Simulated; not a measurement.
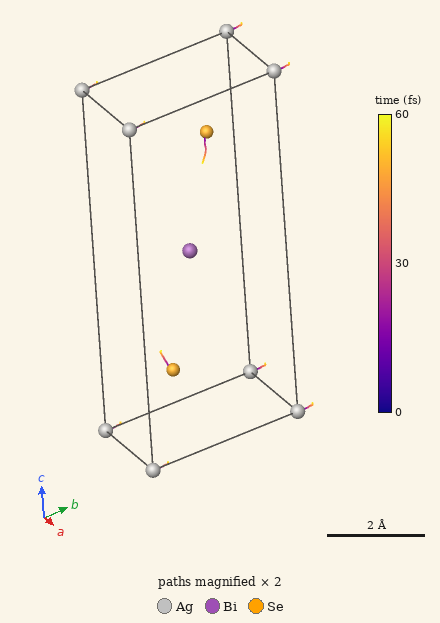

First-principles dynamics of a 4-atom cell of AgBiSe$_{2}$ (set up in R-3m), 60 fs long. Lines trace each atom's path, coloured by time; spheres stand at the starting positions. The excursions are magnified 2 times. Seen slightly off an axis in the simulation cell.

These are results of DFT, PAW plane waves, PBE, not measurements. Settings: plane-wave cutoff 420 eV; k-point mesh 4 × 4 × 2; Gaussian smearing 0.1 eV; Langevin thermostat (NVT); set temperature 1200 K; time step 1 fs.

How do the atoms move?

In the second half of the run the atoms are, in the root-mean-square, this far from where they began (common drift taken out): Se 0.25 Å, Ag 0.24 Å, Bi 0.03 Å. The run lasts only 60 fs, too short to tell vibration from diffusion. Over the second half the temperature averages 1117 K (spread ±162 K). The potential energy still changes at the end, so equilibrium isn't shown. The potential energy in the second half lies on average 6.2 meV per atom below the first frame.

Cost: the run behind this (4 atoms in its input) needed 2 min of wall time on 2 threads of AMD EPYC 7R13 (Zen 3), with a peak memory of 0.48 GiB. Command: `dft run input.yaml --threads 2 --pin off --max-ram 2560MiB --backend cpu --events-out ev --progress --plain --runs-dir out`. The host was shared, and the program was a development build.
